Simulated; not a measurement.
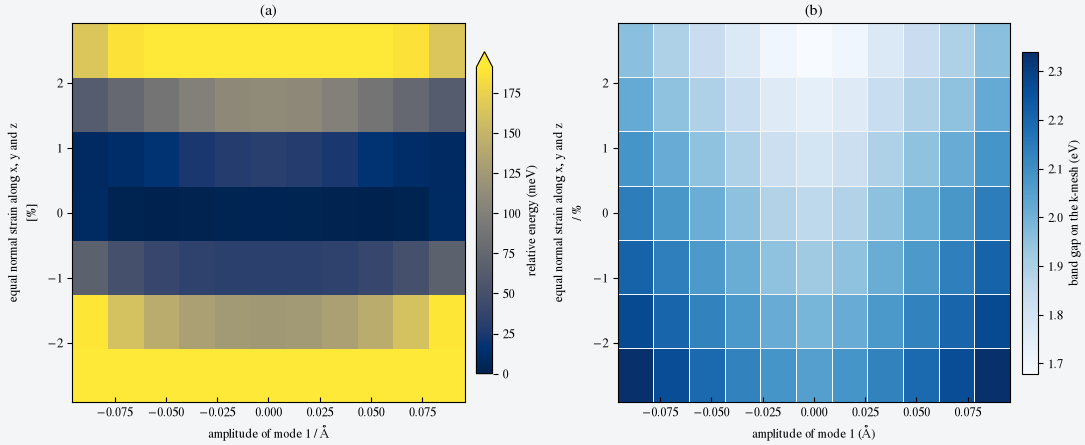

TiO2 (P4_2/mnm, No. 136; 6 atoms in the cell). 
- The energy is mapped over a normal mode and a strain (zone-centre modes of the 6-atom cell of this scan) (x along [1 0 0], y along [0 1 0], z along [0 0 1] of the conventional cell).
- The first coordinate is: amplitude of mode 1 (106i cm⁻¹), largest displacement in the unstrained cell; the second: equal normal strain along x, y and z.
- Nothing is relaxed (the pattern is fixed in fractional coordinates).
- The grid has 11 × 7 points; 42 points were computed and 35 follow by symmetry.
- Points are written as (first, second).
- All energies are given in meV per cell relative to the lowest grid point.
- The calculation used an electronic-structure code, DFT PBE, scalar-relativistic, plane waves, PAW. Settings: cutoff 520 eV, k-mesh 6×6×10 in the order of the run's cell vectors, gaussian smearing 0.05 eV, no spin polarisation.

Panel (a) is the energy and panel (b) the computed band gap on the k-mesh on the same grid.

The picture shows one coloured cell a grid point, one colour for all values above the top of the scale.

**How does the band gap on the k-mesh vary over the map, and what is it at the lowest grid point?**

It runs from 1.68 eV at (0.000 Å, 2.50 %) to 2.34 eV at (−0.087 Å, −2.50 %). At the lowest grid point, (−0.052 Å, 0.00 %), it is 2.01 eV.

PAW datasets: the set soft_1.

Run time: the run behind this (6 atoms in its input) needed 2.4 min (wall time) on 4 threads of Arm Neoverse V2. Command: `dft run input.yaml --threads 4 --pin off --max-ram 8192MiB --backend cpu --events-out ev --progress --plain --runs-dir out`. The host was shared with other jobs. The program was a development build.
